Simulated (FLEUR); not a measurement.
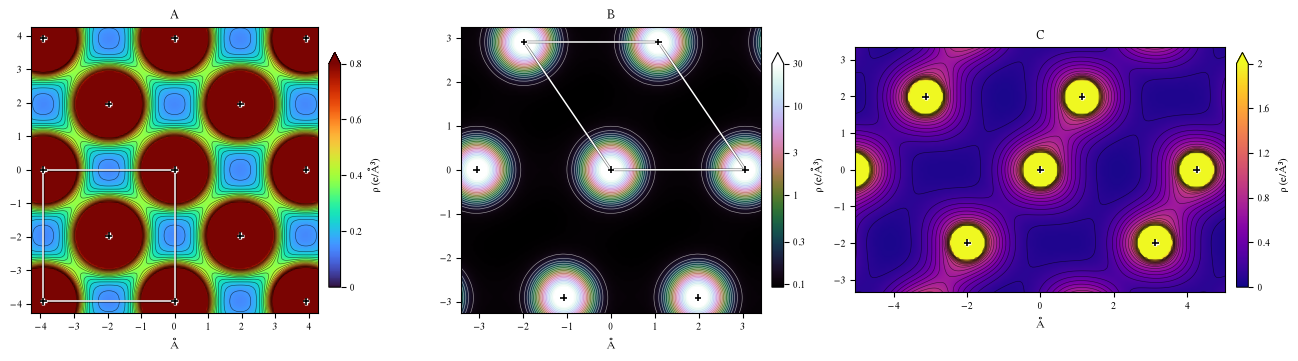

The electron density of 3 systems, each on a plane through atoms (crosses mark nuclei in the plane).

Method: Kohn-Sham DFT of a periodic cell, PBE, all-electron (FLEUR MaX-R8.1 (later development tree)).

System 1: P, the (110) plane of the conventional cell. Space group R-3m; a cell that goes back to a database of computed crystals (as listed there, or changed since), not necessarily the ambient phase.

```xyz
6
Lattice="3.4515 0.0000 0.0000 -1.7257 2.9890 0.0000 0.0000 0.0000 9.3890" Properties=species:S:1:pos:R:3 pbc="T T T"
P     1.7257    0.9963    0.9976
P     0.0000    1.9927    4.1273
P     0.0000    0.0000    7.2570
P     0.0000    0.0000    2.1321
P     1.7257    0.9963    5.2617
P     0.0000    1.9927    8.3915
```

System 2: Mg, the (101̄) plane of the conventional cell. Space group P-1; a structure from a database of computed crystals, not necessarily the ambient phase; changed on purpose from its base cell (cell strained at random at fixed volume).

System 3: Pt, the (001) plane of the conventional cell. Space group Fm-3m.

```
CELL_PARAMETERS angstrom
3.92180 0.00000 0.00000
0.00000 3.92180 0.00000
0.00000 0.00000 3.92180
ATOMIC_POSITIONS crystal
Pt 0.00000 0.00000 0.00000
Pt 0.50000 0.50000 0.00000
Pt 0.50000 0.00000 0.50000
Pt 0.00000 0.50000 0.50000
```

Question: Which map belongs to which system?

Answer: Panel A is system 3, Pt: the plane holds Pt. Pt–Pt (2.77 Å): ρ is about 0.38 e/Å³ halfway. Panel B is system 2, Mg: the plane holds Mg. Mg–Mg (3.06 Å): ρ at the midpoint is about 0.1 e/Å³. Panel C is system 1, P: the plane holds P. P–P (2.29 Å): the density is about 0.68 e/Å³ at the midpoint.

Run times: 3 timed runs behind this (PBE single point) took 20 s to 5.3 min of wall time each, on one thread of various Arm Neoverse and Intel Xeon processors. Launch command: `inpgen -f crystal.txt -profile fastHighL; fleur_MPI`. The hosts were shared with other jobs, which can slow a run.
